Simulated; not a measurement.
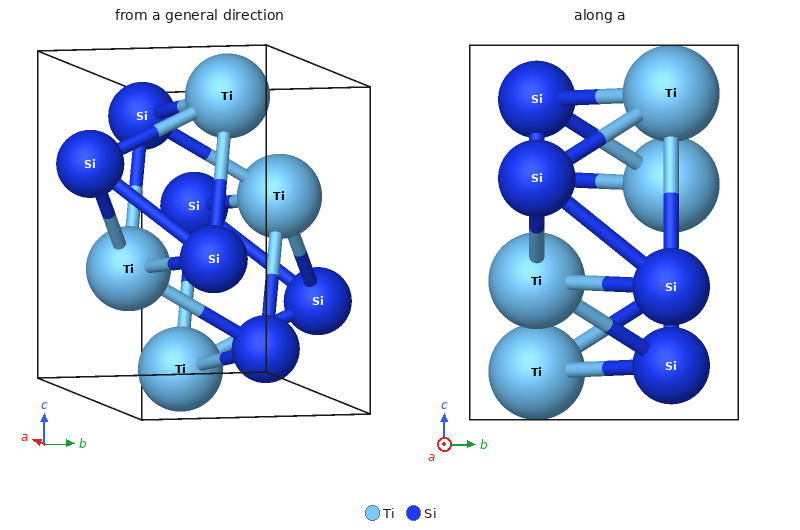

This ball-and-stick model is shown from a general direction and along the a axis. The lines enclose the conventional unit cell; boundary atoms appear with their images.

Bond cut-offs: Si–Si up to 2.58 Å, Si–Ti up to 3.15 Å (cut-off distances).

> What is the formula unit?

TiSi. The cell holds 4 Ti, 4 Si, counting shared atoms by their share.

> State the lattice type.

Primitive orthorhombic.

> Space group?

Pnma (No. 62), with Ti on 4c and Si on 4c.

> In how many dimensions do the bonds extend?

The bonds build a three-dimensional framework.

Starting structure: a structure listed in the Materials Project. The cell was then strained or its atoms displaced on purpose. The program was used for an electronic-structure calculation on it.

At this level of theory the run's own cell isn't at rest (compressed, at 14 GPa), so its distances can differ from those at equilibrium, the more so the softer the solid.

Run time: the r2SCAN single point behind this (8 atoms in its input) took 42 s on 2 threads of Intel Xeon Platinum 8488C (Sapphire Rapids), with a peak memory of 0.98 GiB. The host was shared, and the program was a development build.
